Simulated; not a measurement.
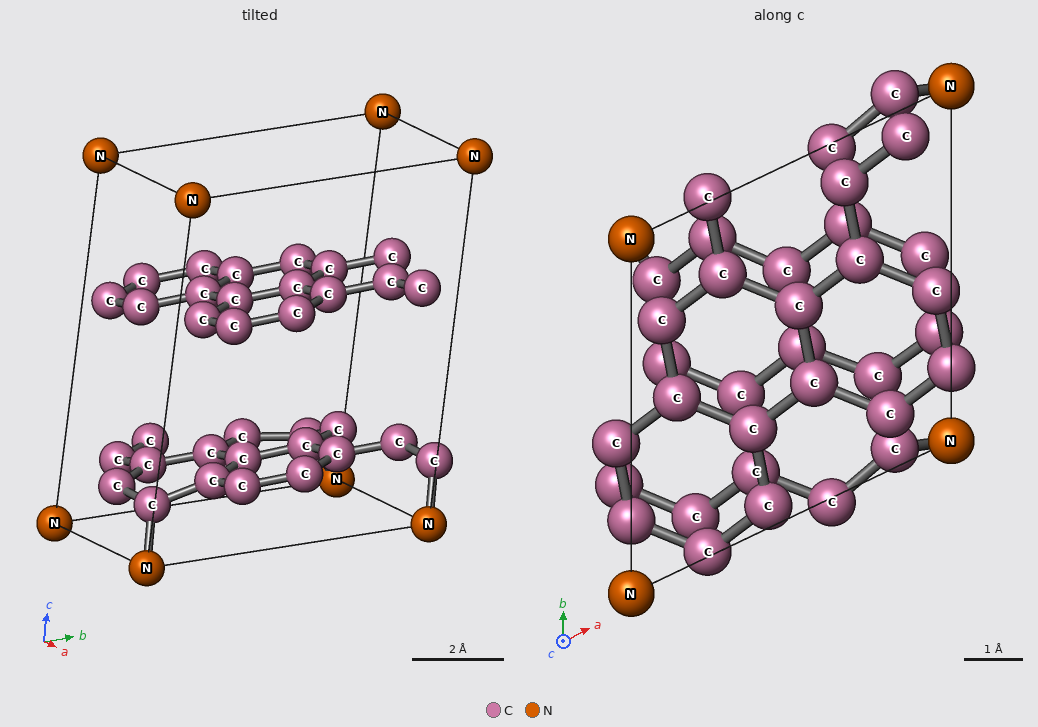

This ball-and-stick model is shown slightly off an axis and along the c axis. The lines enclose the simulation cell; boundary atoms appear with their images.

In words:

The structure is one of C$_{28}$N. Its symmetry is the lowest possible, P1. With Z = 1, the cell contains 28 C, 1 N. About every N there are two C in a bent arrangement at about 1.5 Å. The contacts within bonding distance build C and C14N layers parallel to (001).

Origin of the cell: a structure listed in the Materials Project, repeated into a supercell with a point defect put in. Later steps of the study changed the cell or its atoms. It was run through an electronic-structure code as a DFT input.

Time and hardware: a run of the PBE path search behind this took 54 min of wall time on 4 threads of Arm Neoverse V1. Shared host; development build.
